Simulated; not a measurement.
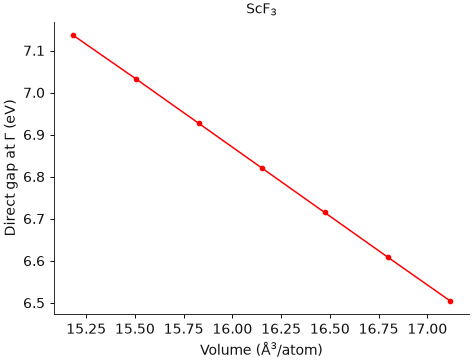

Direct gap at Γ.

System: ScF3, space group Pm-3m (No. 221), 4 atoms in the cell. The cell is scaled at fixed shape and fractional positions. Method: PBEsol, all-electron LAPW, no spin polarisation, no spin-orbit coupling, 7×7×7 k mesh.

> How does this gap move from 15.18 Å³/atom to 17.12 Å³/atom?

Γ falls by 0.64 eV.

> What is the deformation potential dE/d ln V?

A straight line against ln V has a slope of −5.3 eV at Γ.

The values:
| volume | Γ (eV) | pressure (GPa) |
| --- | --- | --- |
| 15.18 Å³/atom | 7.14 | 7.6 |
| 15.50 Å³/atom | 7.03 | 5.0 |
| 15.83 Å³/atom | 6.93 | 2.7 |
| 16.15 Å³/atom | 6.82 | 0.6 |
| 16.47 Å³/atom | 6.71 | −1.3 |
| 16.80 Å³/atom | 6.61 | −3.0 |
| 17.12 Å³/atom | 6.50 | −4.5 |

The smallest gap over all k points computed is 6.64, 6.53, 6.43, 6.32, 6.22, 6.12 and 6.02 eV in turn; it lies up to 0.50 eV under the lowest value plotted. LDA, GGA and most meta-GGA functionals understate gaps. A mesh with an odd division misses points of the zone boundary, where a smaller gap can lie.

Run times: 7 timed runs behind this (PBEsol single point; inputs of 4 atoms) needed 13 to 14 s of wall time each (median 13 s), on 2 threads of Intel Xeon at 2.5 GHz (Skylake/Cascade Lake). The hosts were shared with other jobs. The program was a development build.
